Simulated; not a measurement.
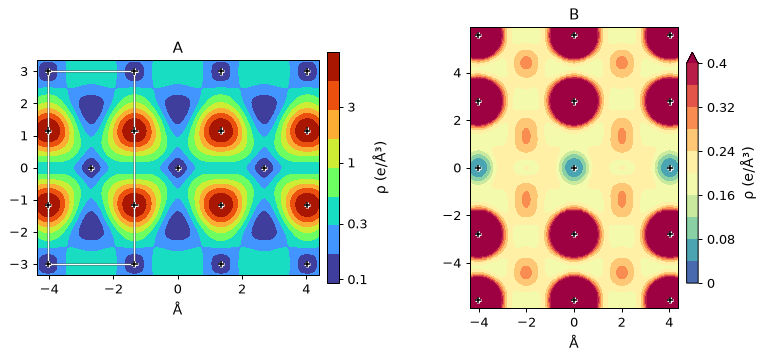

The valence electron density of 2 systems, each on a plane through atoms (crosses mark nuclei in the plane).

Method: DFT PBE, scalar-relativistic, plane waves, PAW.

System 1: AlCu$_{3}$, the (100) plane of the conventional cell. Space group R-3m; a point of a scan over the structure, not its minimum; a cell that goes back to a database of computed crystals (as listed there, or changed since), not necessarily the ambient phase; computed pressure about −3 GPa in this cell; computed without spin polarisation; PAW files of the earlier set (soft_1).

System 2: SiO$_{2}$, the (110) plane of the conventional cell. Space group P4₂/mnm; a cell that goes back to a database of computed crystals (as listed there, or changed since), not necessarily the ambient phase; PAW files of the earlier set (soft_1).

```
Si O
1.0
     4.23588    0.00000    0.00000
     0.00000    4.23588    0.00000
     0.00000    0.00000    2.68977
Si O
2 4
Direct
  0.50000 0.50000 0.50000
  0.00000 0.00000 0.00000
  0.69301 0.69301 0.00000
  0.19301 0.80699 0.50000
  0.30699 0.30699 0.00000
  0.80699 0.19301 0.50000
```

Which map belongs to which system?

Answer. Panel A is system 2, SiO$_{2}$: the plane holds Si and O. Si–O (1.77 Å): the density is about 0.93 e/Å³ at the midpoint. Panel B is system 1, AlCu$_{3}$: the plane holds Al and Cu. Cu–Cu (2.78 Å): ρ at the midpoint is about 0.19 e/Å³.

Wall-clock times: PBE cell relaxation (6 atoms), 6.4 s on 4 threads of Arm Neoverse V1; PBE single point (4 atoms), 16 s on 2 threads of Intel Xeon 6975P-C (Granite Rapids). Launch command of the longer: `dft run input.yaml --threads 2 --pin off --max-ram 4096MiB --backend cpu --events-out ev --progress --plain --runs-dir out`. This isn't a like-for-like benchmark. The hosts were shared, and the program was a development build.
